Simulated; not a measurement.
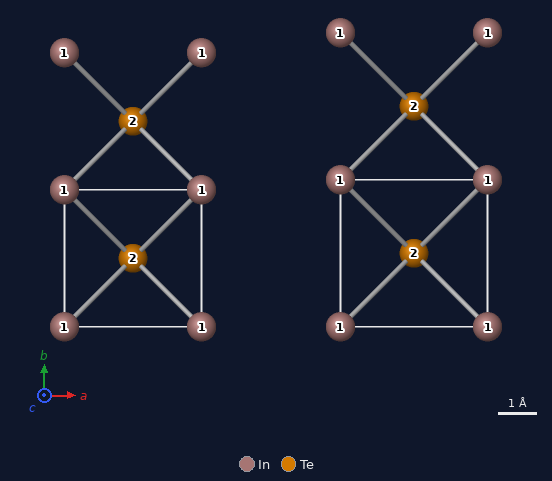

Two geometries of crystalline InTe (set up in Pm-3m) (coarse preliminary run), drawn at one scale. One is the start of a relaxation, the other its converged end. A ball-and-stick model of the cell of the calculation, repeated 1 × 2 × 1 with one cell outlined, seen along the c axis.

Computed with DFT PBE, scalar-relativistic, plane waves, PAW. Settings: plane-wave cutoff 420 eV; k-point mesh 6 × 6 × 6; occupations gaussian; smearing width 0.1 eV; no spin polarisation; cell and atoms relaxed; force threshold 0.05 eV/Å; at most 80 steps.

Question: Which of the two is the end point?

Answer: The right one is the relaxed one. The atoms keep their places relative to the cell (all moves are under 0.005 Å). The drawn cell changes as follows: a = b = c 3.610 → 3.873 Å (+7.3 %); the volume changes by +23.5 %. Some distances before and after: In1–Te2 3.126 → 3.354 Å. The space group stays Pm-3m (No. 221). Over 3 accepted moves (4 points after the start) the energy falls by 0.384 eV per cell of the calculation. All forces vanish by symmetry, so only the cell relaxes. Pressure: 13.11 GPa at the start and 0.10 GPa at the end. The SCF was repeated once at an unchanged geometry on a basis and grid sized afresh for the cell, which shifted the energy by 2.0 meV per cell of the calculation at most. The run took about 7 core-seconds on a shared host.
